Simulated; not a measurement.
System: TiC, space group Fm-3m (No. 225).

The given structure:
```
CELL_PARAMETERS angstrom
4.29337 0.00000 0.00000
0.00000 2.14669 -2.14669
0.00000 6.44006 6.44006
ATOMIC_POSITIONS crystal
Ti 0.00000 0.00000 0.24998
Ti 0.50000 0.50000 0.41665
Ti 0.00000 0.00000 0.58332
Ti 0.50000 0.50000 0.74998
Ti 0.00000 0.00000 0.91665
Ti 0.50000 0.50000 0.08332
C 0.50000 0.00000 0.24998
C 0.00000 0.50000 0.41665
C 0.50000 0.00000 0.58332
C 0.00000 0.50000 0.74998
C 0.50000 0.00000 0.91665
C 0.00000 0.50000 0.08332
```

Calculation: rigid opening of a crystal across a plane by lengthening cell vector c along the normal, one cut a cell, unrelaxed, by plane-wave density functional theory with PAW datasets, free energies less that of the undisturbed cell; scalar-relativistic. Level: PBEsol, no spin polarisation.

- wave cutoff: 420 eV
- k mesh: 14×19×7
- occupations: Gaussian
- smearing width: 0.15 eV
- k shift: (0, 0, 0) (mesh steps)
- start: relaxed
- height of the cut: 0 (fraction of cell vector c)

Predict the separation energy and traction against opening. The opening takes the values 0.0, 0.5, 1.0, 3.0 Å.

The separation energy rises from 0.0 mJ/m² at opening 0.0 Å to 8289.3 mJ/m² at 3.0 Å. The traction goes from 0.03 GPa at opening 0.0 Å to 4.09 GPa at 3.0 Å, not monotonically, with a high of 55.46 GPa at 0.5 Å.

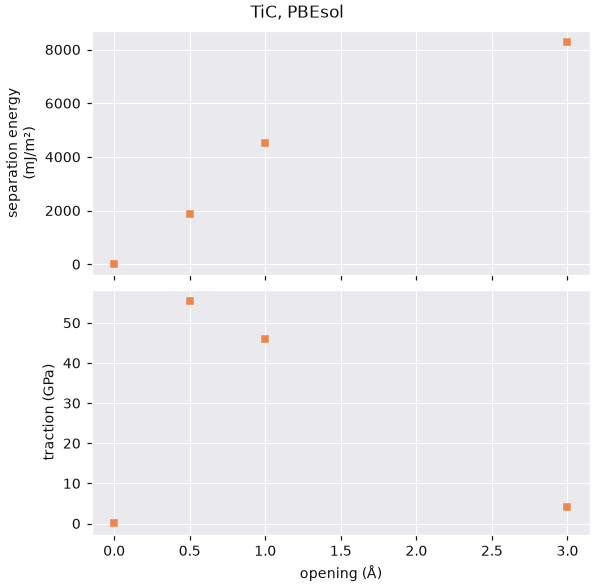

Timing: 4 of the runs behind this (PBEsol single point; inputs of 12 atoms) needed 62 s to 2 min of wall time each, on 2 threads of Intel Xeon Platinum 8375C (Ice Lake). Launch command: `dft run input.yaml --threads 2 --pin off --max-ram 5120MiB --backend cpu --events-out ev --progress --plain --runs-dir out`. The hosts were shared with other jobs. The program was a development build.
